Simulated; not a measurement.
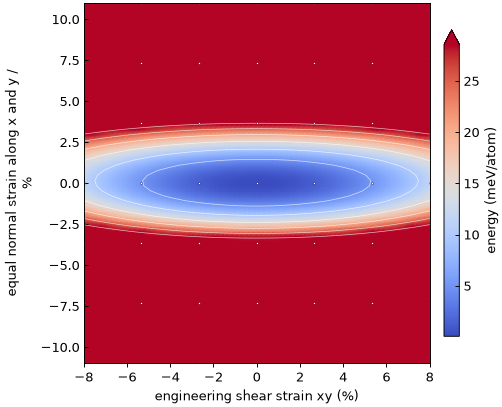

SnO (Pmn2_1, No. 31; 4 atoms in the cell). The energy is mapped over two homogeneous strains (x along [1 0 0], y along [0 1 0], z along [0 0 1] of the conventional cell). The first coordinate is: engineering shear strain xy; the second: equal normal strain along x and y. Nothing is relaxed (fractional coordinates fixed). The scan uses a 7 × 7 grid; 28 points were computed and 21 follow by symmetry. Points are written as (first, second). All energies are given in meV/atom relative to the lowest grid point. Computed with DFT PBE+D3(BJ), scalar-relativistic, plane waves, PAW. Settings: cutoff 520 eV, k-mesh 8×6×8 in the order of the run's cell vectors, gaussian smearing 0.05 eV, no spin polarisation.

In the figure: a smooth colour map with a few white contour lines, dots at the grid points, one colour for all values above the top of the scale. Between grid points the surface is interpolated.

Where is the minimum, and how stiff is the crystal against these two strains (in GPa)?

The interpolated minimum is at 0.0 % and 0.0 %. Divided by the cell volume of 74.9 Å³, the second derivatives of the energy there are about 31 GPa along the first strain and 410 GPa along the second, with a cross term of about 0 GPa (clamped ions). Round the minimum the two coordinates are nearly uncoupled.

The run behind this (4 atoms in its input) took 5.4 min of wall time on one thread of Intel Xeon 6975P-C (Granite Rapids). The command was `dft run input.yaml --threads 1 --pin off --max-ram 2048MiB --backend cpu --events-out ev --progress --plain --runs-dir out`. The host was shared, so the time is rough. The program was a development build.
